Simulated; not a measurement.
# Calculations on TlBiTe₂ and related structures

**1. Relaxation**

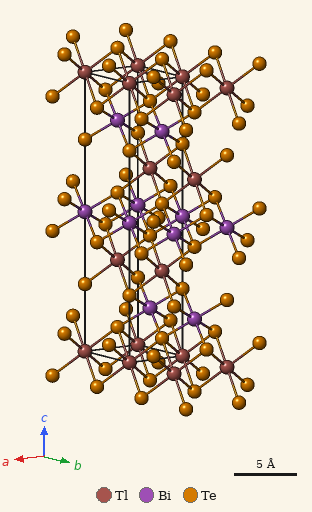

Starting structure of solid TlBiTe$_{2}$ (set up in R-3m). Style: ball-and-stick. Shown: the conventional cell (3 times the calculation's cell), repeated 1 × 2 × 1 with one cell outlined, from a free direction. Lengths and directions refer to the drawn axes.

Method: DFT PBE, scalar-relativistic, plane waves, PAW.

Input file:
```yaml
crystal:
  lattice:
    - [2.2982941248, 1.3269207317, 7.9231613633]
    - [-2.2982941248, 1.3269207317, 7.9231613633]
    - [0.0, -2.6538414633, 7.9231613633]
  atoms:
    - { symbol: Tl, position: [0.0, 0.0, 0.0] }
    - { symbol: Bi, position: [0.5, 0.5, 0.5] }
    - { symbol: Te, position: [0.7591112435, 0.7591112435, 0.7591112435] }
    - { symbol: Te, position: [0.2408887565, 0.2408887565, 0.2408887565] }
basis:
  ecutwfc: 420
kpoints:
  mp_grid: { grid: [12, 12, 12] }
hamiltonian:
  xc: pbe
scf:
  occupations: { method: gaussian, width: 0.02 }
output:
  forces: true
  stress: true
  eigenvalues: true
relax:
  adjacent_minimum: "off"
  f_tol: 0.005
  max_steps: 80
  cell: { stress_tol: 0.05 }
```

Command:
```bash
dft run input.yaml --threads 4 --pin off --max-ram 9216MiB --backend cpu --events-out ev --progress --plain --runs-dir out
```

> What does the optimiser find from here?

The energy falls by 0.2 meV per atom in 3 accepted moves (4 points after the start). The largest force component goes from 0.0082 to 0.0043 eV/Å. Pressure: 0.01 GPa at the start and −0.01 GPa at the end. The SCF was repeated once at an unchanged geometry on a basis and grid sized afresh for the cell, which shifted the energy by less than 0.05 meV per atom at most. The largest moves relative to the cell, 0.006 Å, are those of Te3 and Te4. Te3 goes along +c. Tl and Bi stay in place. Cell: a = b 4.597 → 4.584 Å (−0.3 %), c 23.769 → 23.953 Å (+0.8 %). Volume +0.2 %. Near-neighbour distances that change, for instance: Tl1–Te3 3.445 → 3.454 Å. The space group stays R-3m (No. 166).

**2. Relaxation**

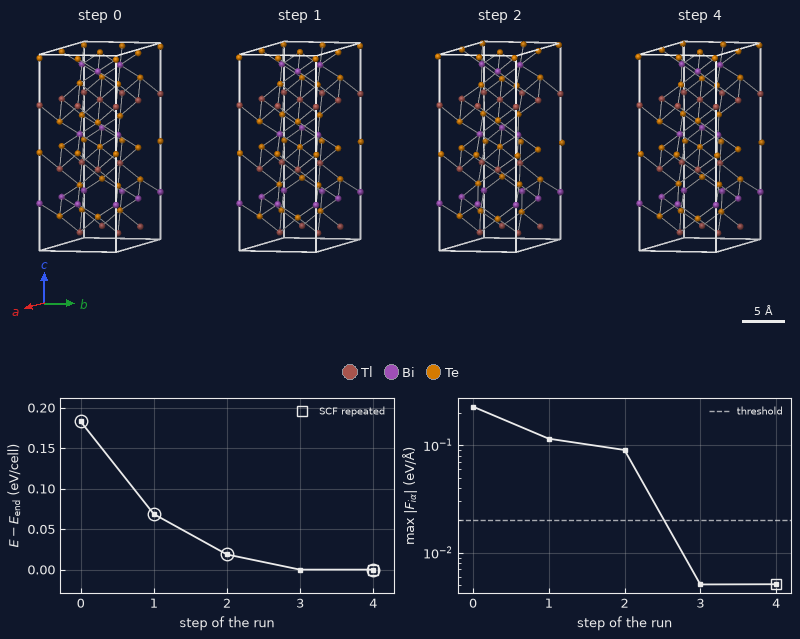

Frames of a relaxation of a defect cell of composition Tl4Bi3Te8, marked on the history of the run. Style: ball-and-stick. Shown: the conventional cell (3 times the calculation's cell) (origin shifted), from a free direction. Lengths and directions refer to the drawn axes.

Case: Bi vacancy, atoms relaxed.

Level of theory: DFT PBE, scalar-relativistic, plane waves, PAW. Settings: plane-wave cutoff 420 eV; k-point mesh 3 × 3 × 4; occupations gaussian; smearing width 0.05 eV; no spin polarisation; atoms relaxed in a fixed cell; force threshold 0.02 eV/Å; at most 50 steps.

What happens along the run?

The energy falls by 0.183 eV per cell of the calculation in 3 accepted moves (4 points after the start). Largest force component: 0.23 eV/Å at the start, 0.0051 eV/Å at the end. 1 step only repeated the SCF at the same geometry. The largest moves, 0.24 Å, are those of Te atoms. Tl and Bi stay in place. The cell stays as it was. Some distances before and after: Te–Tl 3.454 → 3.224 Å, Te–Tl 3.454 → 3.407 Å, Bi–Te 3.185 → 3.227 Å, Te–Tl 3.454 → 3.443 Å. Bond angles that change, for instance: Te–Bi–Te 92.0° → 83.9°, Te–Bi–Te 88.0° → 96.1°, Te–Tl–Te 83.1° → 90.9°. From step 0 to 1: Te atoms move most (0.10 Å), energy −0.114 eV per cell of the calculation. From step 1 to 2: Te atoms move most (0.20 Å), energy −49.9 meV per cell of the calculation. From step 2 to 4: Te atoms move most (0.06 Å), energy −18.7 meV per cell of the calculation.

Limits of the set-up: the cell has an odd number of electrons but was run without spin polarisation.

**3. Vacancy jump**

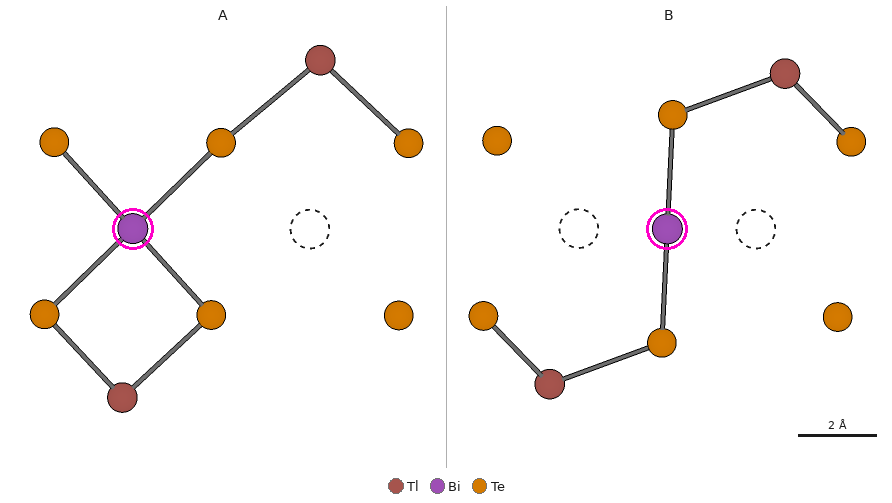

A vacancy jump of bismuth in TlBiTe$_{2}$ (R-3m phase), in a neutral cell with 15 atoms, whose images lie 9.2 Å apart. One frame is the relaxed vacancy; in the other the neighbouring Bi atom (ringed) was set half-way along its jump of 4.58 Å and all atoms were relaxed in the symmetry of that start. Dashed circles mark empty sites. A ball-and-stick model of the slice 3.8 Å thick through the jump, out to 5.5 Å from its middle, seen across the jump.

Theory: DFT PBE, scalar-relativistic, plane waves, PAW. (plane-wave cutoff 420 eV; k-point mesh 3 × 3 × 4; occupations gaussian; smearing width 0.05 eV; no spin polarisation; atoms relaxed in a fixed cell; force threshold 0.02 eV/Å).

What does the half-way point cost?

Frame B is the half-way start after relaxation. It lies 0.42 eV above the relaxed vacancy. The atom stays half-way, on the straight line. The symmetry of the start was kept and can hold it there, so for a path with one hump at the middle this is the barrier or an upper bound to it. There it has 6 Te as nearest neighbours, the closest at 3.14 Å. Both cells are metallic on the mesh.

Limits of the set-up: the cell has an odd number of electrons but was run without spin polarisation.

Of two of the runs behind this (PBE relaxation; inputs of 15 atoms), the shorter needed 1.8 min of wall time and the longer 8.5 min, on 4 threads of Arm Neoverse V1. The hosts were shared, so the times are rough. The program was a development build.
